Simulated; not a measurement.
BiPt: space group P6_3/mmc (No. 194), a = 4.315 Å, b = 4.315 Å, c = 5.490 Å, α = 90.00°, β = 90.00°, γ = 120.00°. Origin: a calculation's input that goes back to an entry of the Crystallography Open Database (an earlier step may have relaxed or displaced it). Forms under 0.4 % of the area are left out.

Estimate the growth shape by the BFDH rule (face distance proportional to 1/d, absences counted).

The forms computed, by share of the surface:

```tsv
form	faces	d (Å)	share of area (%)
{100}	6	3.737	46.7
{101}	12	3.089	43.4
{002}	2	2.745	9.9
```

Widths along a, b and c stand as 1.00 : 1.00 : 1.18.

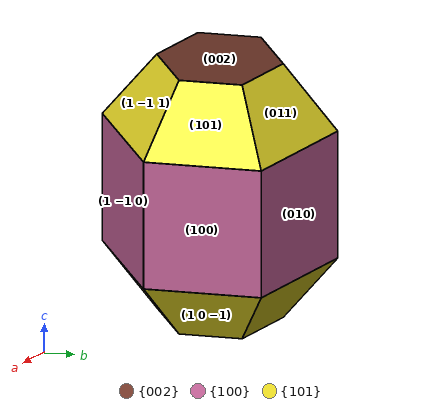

The computed shape, faces indexed. The rule is geometric and ignores bonding and growth conditions.

Time and hardware: the calculation behind this (4 atoms in its input) took 4.9 min of wall time on one thread (processor not recorded). The program was a development build.
